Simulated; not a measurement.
Input file:

```
crystal:
  lattice:
    - [0.0, 0.0, 7.134852261]
    - [1.232369048, 6.4035774147, 3.5674261305]
    - [-6.1618452403, 2.1345258048, 3.5674261305]
  atoms:
    - { symbol: Sn, position: [0.0, 0.1666666667, 0.8333333333] }
    - { symbol: C, position: [0.5, 0.3333333333, 0.6666666667] }
    - { symbol: C, position: [0.25, 0.5833333333, 0.9166666667] }
    - { symbol: C, position: [0.75, 0.5833333333, 0.9166666667] }
    - { symbol: C, position: [0.875, 0.2083333333, 0.0416666667] }
    - { symbol: C, position: [0.375, 0.2083333333, 0.0416666667] }
    - { symbol: C, position: [0.125, 0.4583333333, 0.2916666667] }
    - { symbol: C, position: [0.625, 0.4583333333, 0.2916666667] }
    - { symbol: C, position: [0.875, 0.7083333333, 0.5416666667] }
    - { symbol: C, position: [0.375, 0.7083333333, 0.5416666667] }
    - { symbol: C, position: [0.125, 0.9583333333, 0.7916666667] }
    - { symbol: C, position: [0.625, 0.9583333333, 0.7916666667] }
    - { symbol: C, position: [0.0, 0.8333333333, 0.1666666667] }
    - { symbol: C, position: [0.5, 0.8333333333, 0.1666666667] }
    - { symbol: C, position: [0.25, 0.0833333333, 0.4166666667] }
    - { symbol: C, position: [0.75, 0.0833333333, 0.4166666667] }
    - { symbol: C, position: [0.125, 0.2916666667, 0.4583333333] }
    - { symbol: C, position: [0.625, 0.2916666667, 0.4583333333] }
    - { symbol: C, position: [0.375, 0.5416666667, 0.7083333333] }
    - { symbol: C, position: [0.875, 0.5416666667, 0.7083333333] }
    - { symbol: C, position: [0.5, 0.1666666667, 0.8333333333] }
    - { symbol: C, position: [0.25, 0.4166666667, 0.0833333333] }
    - { symbol: C, position: [0.75, 0.4166666667, 0.0833333333] }
    - { symbol: C, position: [0.0, 0.6666666667, 0.3333333333] }
    - { symbol: C, position: [0.5, 0.6666666667, 0.3333333333] }
    - { symbol: C, position: [0.25, 0.9166666667, 0.5833333333] }
    - { symbol: C, position: [0.75, 0.9166666667, 0.5833333333] }
    - { symbol: C, position: [0.125, 0.7916666667, 0.9583333333] }
    - { symbol: C, position: [0.625, 0.7916666667, 0.9583333333] }
    - { symbol: C, position: [0.375, 0.0416666667, 0.2083333333] }
    - { symbol: C, position: [0.875, 0.0416666667, 0.2083333333] }
basis:
  ecutwfc: 420
  xc_grid: 2
kpoints:
  mp_grid: { grid: [4, 4, 4], shift: [0.0, 0.0, 0.0] }
hamiltonian:
  xc: pbe
  dispersion: d3bj
scf:
  occupations: { method: gaussian, width: 0.1 }
output:
  forces: true
  stress: false
  eigenvalues: true
  write_density: true
  write_potential: true
  elf: true
  volumetric_format: npy
relax:
  adjacent_minimum: "off"
  f_tol: 0.02
  max_steps: 60
```

Command:

```sh
dft run input.yaml --threads 4 --pin off --max-ram 8192MiB --backend cpu --events-out ev --progress --plain --runs-dir out
```

The fields are those of the run's last geometry, not of the input's.

Computed with an electronic-structure code, DFT PBE+D3(BJ), scalar-relativistic, plane waves, PAW.

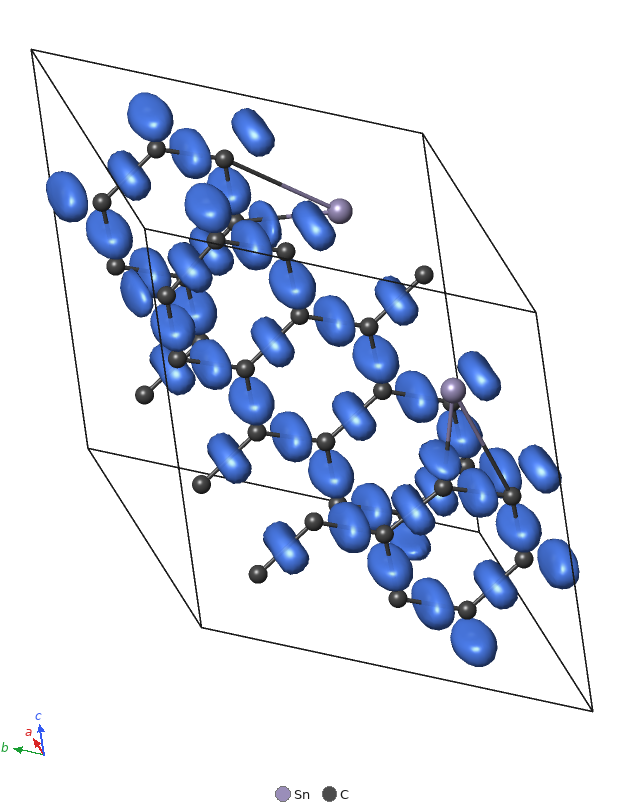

SnC30 (cell with a defect). Isosurface of the electron localisation function at 0.8 (blue), seen at an oblique angle. Core shells and regions of very low density are left out. Sticks mark near contacts.

Q: What do the ELF domains correspond to?

A: At this value the surface marks out 43 regions between bonded C–C atoms and four lobes of the valence shell of C pointing towards Sn (polar bonds), counted in one cell of 31 atoms. Any copies at cell faces, edges or corners count once. Along the contacts the grid gives the following. C–C (1.38 Å): the ELF peaks at about 0.95 between the atoms. Sn–C (2.02 Å): the ELF peaks at about 0.85 in the valence shell of C, 0.7 Å from its nucleus, and is about 0.45 at the midpoint.

Q: Metal or insulator at this level of theory?

A: It has no gap at the Fermi level in this calculation.

A run of the PBE+D3(BJ) relaxation behind this (31 atoms in its input) took 1.7 min of wall time on 4 threads of Intel Xeon Platinum 8488C (Sapphire Rapids), with a peak memory of 1.1 GiB. The host was shared, so the time is rough. The program was a development build.
